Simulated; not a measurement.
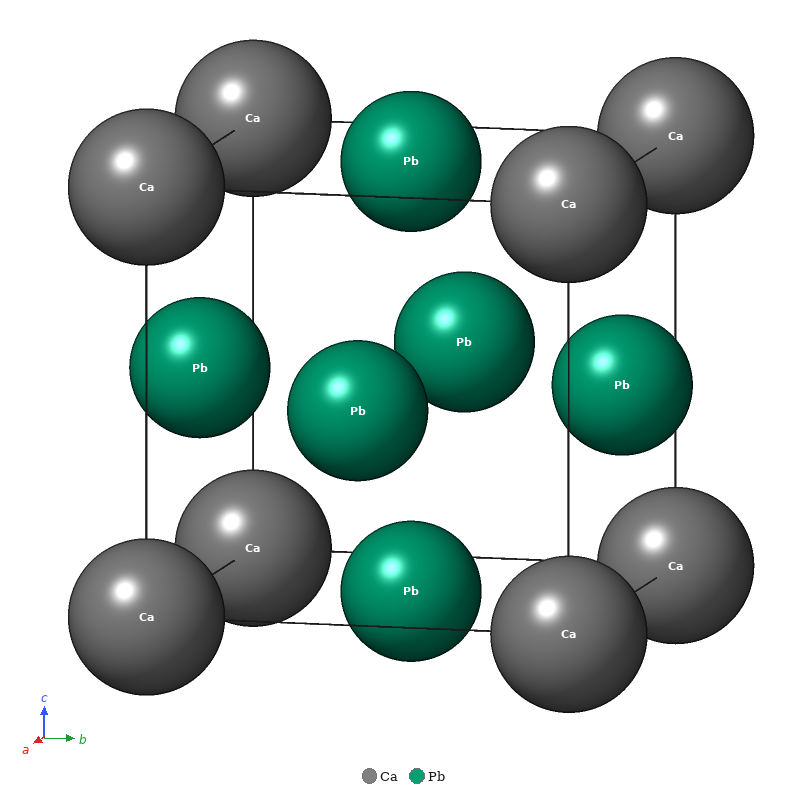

Shown here is a spheres-only view of the crystal, taken slightly off an axis. The lines enclose the conventional unit cell; boundary atoms appear with their images.

The box has a = 4.86 Å, b = 4.86 Å, c = 4.86 Å, α = 90.00°, β = 90.00°, γ = 90.00°.

### What composition does the cell have?

CaPb$_{3}$. The cell holds 1 Ca, 3 Pb, counting shared atoms by their share.

### What is the Hermann-Mauguin symbol of the space group?

Pm-3m (No. 221), with Ca on 1a and Pb on 3c.

### Which prototype does it follow?

Cu₃Au (L1₂) type.

The initial geometry was a structure as deposited in the Crystallography Open Database. Earlier steps of the study, as a rule a relaxation of our own, may have changed the cell and positions, so they can lie some per cent off the listed ones. An electronic-structure calculation with the program was run on it.

Timing: the PBEsol single point behind this (4 atoms in its input) took 56 s (wall time) on one thread of Arm Neoverse V1, with a peak memory of 0.54 GiB. The host was shared with other jobs. The program was a development build.
